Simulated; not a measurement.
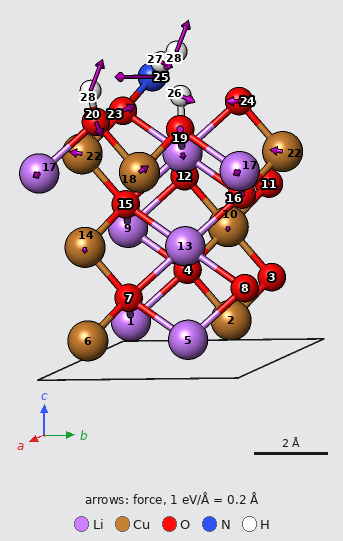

Starting geometry of a slab of composition Li6Cu6H3NO12 with the computed forces as purple arrows. The picture is a ball-and-stick view of the cell of the calculation, outlined in the plane, without the vacuum (origin shifted), seen slightly off an axis.

It is NH3 on LiCuO2(110), set down by a guess. The run was meant to prepare an end point of a later path (dissociation) calculation, from a guessed geometry. 8 atoms are held fixed.

Theory: DFT PBEsol, scalar-relativistic, plane waves, PAW. Set-up: plane-wave cutoff 420 eV; k-point mesh 2 × 2 × 1; occupations gaussian; smearing width 0.02 eV; no spin polarisation; atoms relaxed in a fixed cell; force threshold 0.03 eV/Å; at most 60 steps.

**What follows when this structure is relaxed?**

It isn't relaxed: the largest force vector, on the N atom, is 7.54 eV/Å. The final displacements follow the starting forces only in part (cosine between the two patterns 0.55). An H atom moves most: 1.24 Å within the plane. Largest moves by element: H 1.24 Å, N 0.90 Å, O 0.52 Å, Li 0.27 Å, Cu 0.12 Å. The lattice vectors keep their values. Near-neighbour distances that change, for instance: H–N 1.102 → 2.622 Å, Li–N 2.031 → 2.855 Å, H–O 1.731 → 1.002 Å, N–O 1.445 → 2.142 Å. New near contacts form, among them: H–O (1.73 → 1.00 Å). Near contacts open, among them: H–N (1.10 → 2.62 Å), Li–N (2.03 → 2.86 Å), N–O (1.45 → 2.14 Å). Among the angles between lasting bonds that change: Li–O–H 113.0° → 144.1°, Cu–O–H 133.7° → 105.3°, Li–O–N 97.2° → 123.1°. After 18 accepted moves (22 points after the start) the energy has fallen by 8.975 eV per cell of the calculation. The largest force component left free by the constraints goes from 6.9 to 0.006 eV/Å. The line search rejected the trial steps at points 8, 14, 16, 20 of the run, counted from 0. The forces were under the threshold at step 17 (counted from 0), but the run went on from there.

Limits of the set-up: the periodic images lie only 5.5 Å apart, so the values are limited by the cell's size.

Run time: the PBEsol relaxation behind this (28 atoms in its input) took 83 s on 2 threads of AMD EPYC 9R45 (Zen 5), with a peak memory of 1.2 GiB. Launch command: `dft run input.yaml --threads 2 --pin off --max-ram 5120MiB --backend cpu --events-out ev --progress --plain --runs-dir out`. The host was shared, so the time is rough. The program was a development build.
